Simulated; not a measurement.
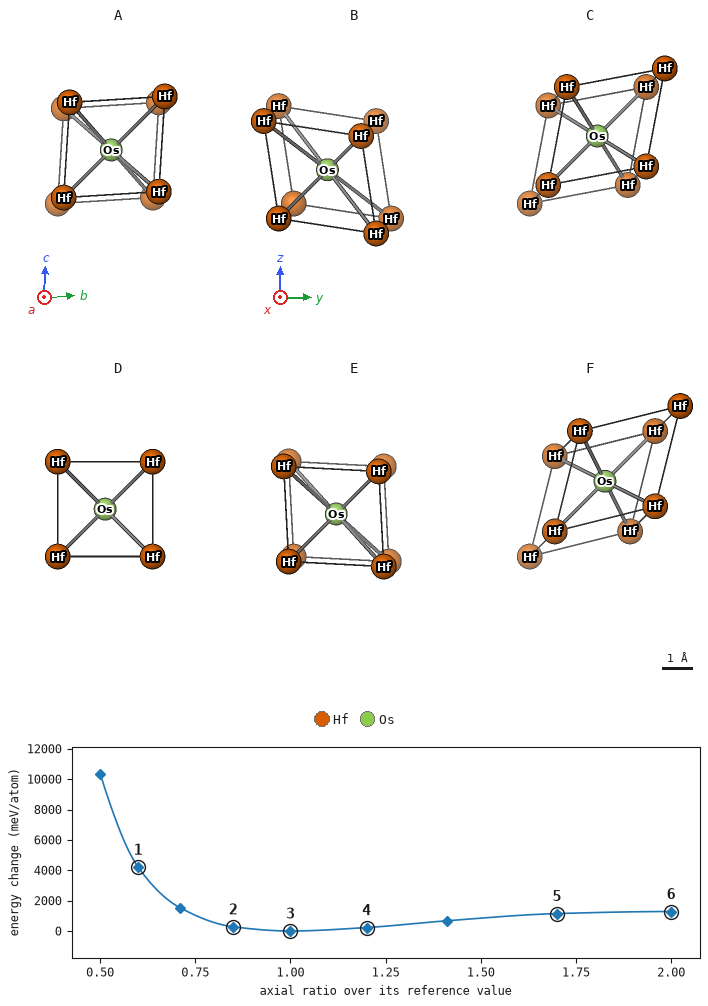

A scan of solid HfOs (Pm-3m): the ratio of the cell's length along [111] to its lengths across, counted as 1 for the reference, is changed at fixed volume (a trigonal path), with the atoms kept at their fractional coordinates. x, y and z are the Cartesian axes of the input. The frames are shuffled; the numbered points of the plot belong to them. A ball-and-stick model of the cell of the calculation, seen along the a axis.

All numbers below come from an electronic-structure code, DFT r2SCAN, scalar-relativistic, plane waves, PAW. Set-up: plane-wave cutoff 500 eV; k-point mesh 16 × 16 × 16; occupations gaussian; smearing width 0.15 eV; no spin polarisation. Energies (free energies at the smearing named) are counted from the cell as listed in its source, which wasn't relaxed.

**Which frame belongs to which numbered point?**

Point 1 is frame B (the relative ratio 0.60, 4202 meV/atom); 2 is frame E (the relative ratio 0.85, 277 meV/atom); 3 is frame D (the relative ratio 1.00, 0 meV/atom); 4 is frame A (the relative ratio 1.20, 228 meV/atom); 5 is frame C (the relative ratio 1.70, 1149 meV/atom); 6 is frame F (the relative ratio 2.00, 1285 meV/atom). Of the computed points the lowest is at the relative ratio 1.00, 0 meV/atom. The unrelaxed reference is under a pressure of 1.2 GPa. The distortion takes the space group from Pm-3m to R-3m, except for Fm-3m at 2.00. At the relative ratio 2.00 the cell of the drawing goes a 3.239 → 3.636 Å, b 3.239 → 3.636 Å, c 3.239 → 3.636 Å, α 90.0° → 60.0°, β 90.0° → 60.0°, γ 90.0° → 60.0°.

Time and hardware: 8 of the runs behind this (r2SCAN single point; inputs of 2 atoms) needed 20 to 77 s of wall time each (median 51 s), on one thread of Arm Neoverse V1. Launch command: `dft run input.yaml --threads 1 --pin off --max-ram 2560MiB --backend cpu --events-out ev --progress --plain --runs-dir out`. The hosts were shared with other jobs. The program was a development build.
